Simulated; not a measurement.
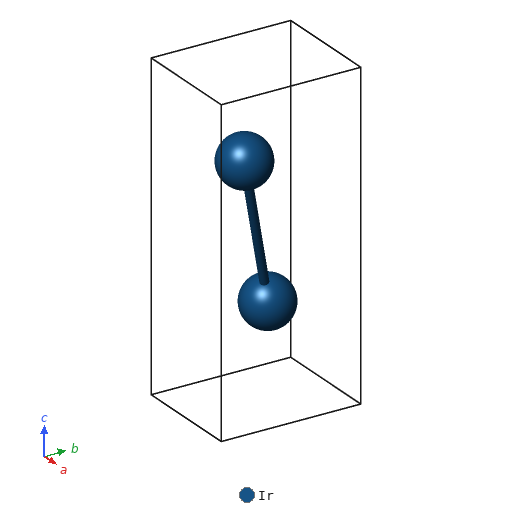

System: Ir, space group P6_3/mmc (No. 194). The picture shows the cell.

Structure:
```yaml
crystal:
  lattice:
    - [2.75138, 0.00000, 0.00000]
    - [-1.37569, 2.38276, 0.00000]
    - [0.00000, 0.00000, 4.46229]
  atoms:
    - { symbol: Ir, position: [0.66667, 0.33333, 0.75000] }
    - { symbol: Ir, position: [0.33333, 0.66667, 0.25000] }
```

Calculation: one atom of a crystal moved over a plane, all else fixed, by plane-wave density functional theory with PAW datasets, free energies less that of the undisturbed cell. Level: PBEsol, no spin polarisation.

- wave cutoff: 420 eV
- k mesh: 18×18×12
- occupations: Gaussian
- smearing width: 0.15 eV
- k shift: (0, 0, 0) (mesh steps)
- start: as given
- moved atom: 1
- direction 1: (1, 0, 0) (Cartesian unit vector)
- direction 2: (0, 1, 0) (Cartesian unit vector)

Predict the map of the energy change over displacement d2 and displacement d1. The grid: displacement d2 −0.45, −0.225, 0, 0.225, 0.45 Å; displacement d1 −0.45, −0.225, 0, 0.225, 0.45 Å.

At the origin the energy is lower than all eight neighbouring grid points, so a minimum lies at or close to the given structure. The energy change is least, 0.0000 eV/cell, at displacement d2 of 0 Å and displacement d1 of 0 Å, and largest, 0.7796 eV/cell, at displacement d2 of 0.45 Å and displacement d1 of −0.45 Å (and at equivalent points).

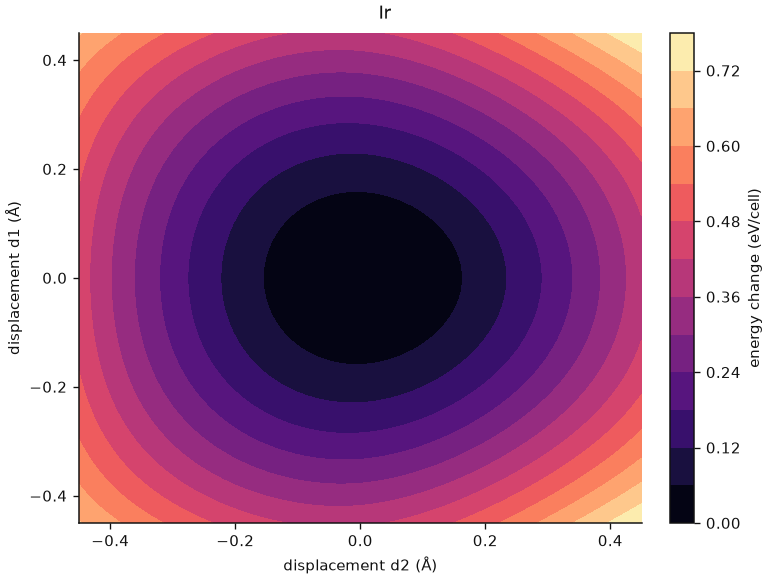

Keep in mind: reference crystal is not relaxed.

Time and hardware: 14 of the runs behind this (PBEsol single point; inputs of 2 atoms) took 6.3 to 41 s of wall time each (median 30 s), on one thread of AMD EPYC 7R13 (Zen 3) or Arm Neoverse V1. Launch command: `dft run input.yaml --threads 1 --pin off --max-ram 2560MiB --backend cpu --events-out ev --progress --plain --runs-dir out`. The hosts were shared, so the times are rough. The program was a development build.
